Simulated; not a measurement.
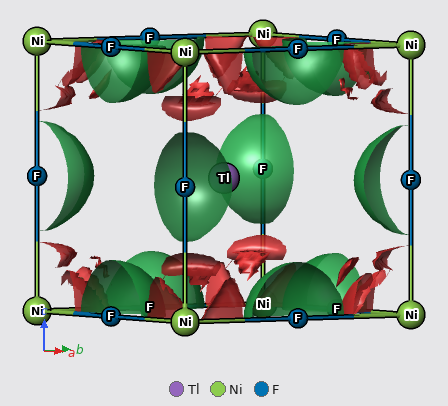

Figure 1: TlNiF3. Density of the crystal less the sum of free-atom densities: green surfaces at +0.05 and red ones at −0.05 e/Å³, in the conventional cell seen at an oblique angle (the regions close to the nuclei are left out). Cores are masked to 0.9 Å (Tl), 0.8 Å (Ni) and 0.6 Å (F).

Space group Pm-3m; the calculation finds a residual pressure of about 6 GPa at this fixed cell; spin-polarised. Net moment 2.0 μB in the 5-atom cell of the calculation; other magnetic orders weren't tried. Effective Hubbard U: 6.2 eV on Ni d. The cell comes from a database of computed structures, not from a measurement.

Computed with DFT PBE+U, scalar-relativistic, plane waves, PAW.

In a PAW calculation such maps are meaningful between the atoms, not at the nuclei.

Describe the bonding charge.

F–Ni (2.04 Å): Δρ is −0.07 e/Å³ at the midpoint (close to a masked core, so read it with care).
Over the whole cell, outside the masked cores, the largest gain lies at the edge of the masked core of F, and the largest loss, 0.12 e/Å³, lies 0.9 Å from a nickel nucleus and 1.1 Å from a fluorine one.
The rearranged charge, half the integral of |Δρ|, is about 0.23 e an atom.
Bader charges: Tl +0.87, Ni +1.47 and F −0.78 e.

Does the calculation give a gap?

It is gapped, with a Kohn–Sham gap of 3.3 eV on the k-point mesh.

Run time: 40 s on 2 threads of Arm Neoverse N1 (shared host), peak memory 0.65 GiB.
